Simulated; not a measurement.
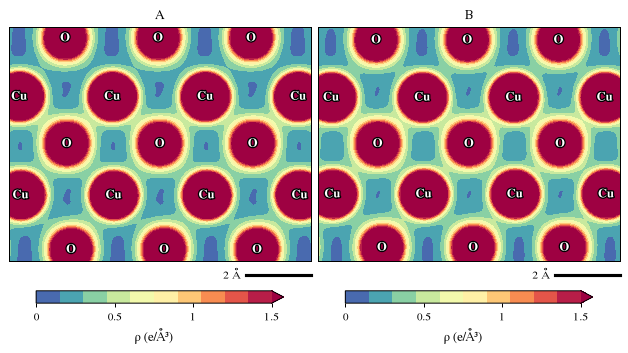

CuO. The valence charge density (pseudo) of two cells that differ in size, on the (101̄) plane of each (indices in the axes of the calculation cell), at one length scale and on one colour scale: A has 10.6 Å³ an atom and B 10.0.

These are results of an electronic-structure code, Kohn-Sham DFT of a periodic cell, LDA, built-in PAW, not measurements.

Core electrons are frozen (PAW), and the valence fields are smoothed inside the atomic spheres.

The larger cell:

```
Cu O
1.0
     0.19332   -2.21489   -2.08322
    -2.05934    0.10838   -1.99827
     2.42994    2.33067   -4.47553
Cu O
2 2
Direct
  0.45623 0.53069 0.48541
  0.97428 0.98587 0.02436
  0.80166 0.74472 0.73928
  0.26782 0.23873 0.25095
```

The smaller cell: a = 2.988 Å, b = 2.816 Å, c = 5.493 Å, α = 74.89°, β = 74.25°, γ = 66.24°.

What does the compression do to the bonding and the properties?

From the larger cell to the smaller, the shortest Cu–O contact goes from 2.03 to 1.99 Å, and the density at its midpoint from 0.53 to 0.59 e/Å³; the pressure goes from −25 to −19 GPa.

Time and hardware: of two timed runs behind this (LDA single point; inputs of 4 atoms), the shorter took 20 s of wall time and the longer 21 s, on 2 threads of Arm Neoverse V1. The hosts were shared, and the program was a development build.
